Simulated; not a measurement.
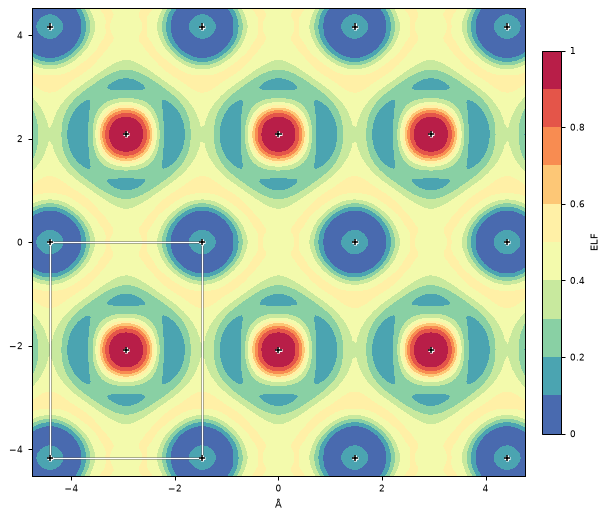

The ELF on a plane through atoms (crosses mark nuclei in the plane).

These are results of DFT PBE, scalar-relativistic, plane waves, PAW, not measurements.

Candidates:
A. LuAs, a = 5.70 Å, b = 5.70 Å, c = 5.70 Å, α = 90.00°, β = 90.00°, γ = 90.00°. Space group Fm-3m; a structure from a database of computed crystals, not necessarily the ambient phase.
B. AlCo, a = 2.94 Å, b = 2.94 Å, c = 2.94 Å, α = 90.00°, β = 90.00°, γ = 90.00°. Space group Pm-3m; a structure from a database of computed crystals, not necessarily the ambient phase; changed on purpose from its base cell (volume × 1.10); computed pressure about −14 GPa in this cell; computed without spin polarisation.
C. ZrCu, a = 3.27 Å, b = 3.27 Å, c = 3.27 Å, α = 90.00°, β = 90.00°, γ = 90.00°. Space group Pm-3m; a structure from a database of computed crystals, not necessarily the ambient phase; computed without spin polarisation.

> Which system is this?

Candidate B: AlCo on the (101) plane of the conventional cell, which holds Al and Co. Al–Co (2.55 Å): the ELF is about 0.40 at the midpoint.

Wall-clock times with 2 atoms in the input: PBE single point, 6.4 s; PBE cell relaxation (2 runs), 25 to 51 s each. They ran on one thread of Intel Xeon Platinum 8259CL (Skylake/Cascade Lake) or Intel Xeon at 2.5 GHz (Skylake/Cascade Lake), where recorded. This isn't a like-for-like benchmark. Some hosts were shared with other jobs. The program was a development build.
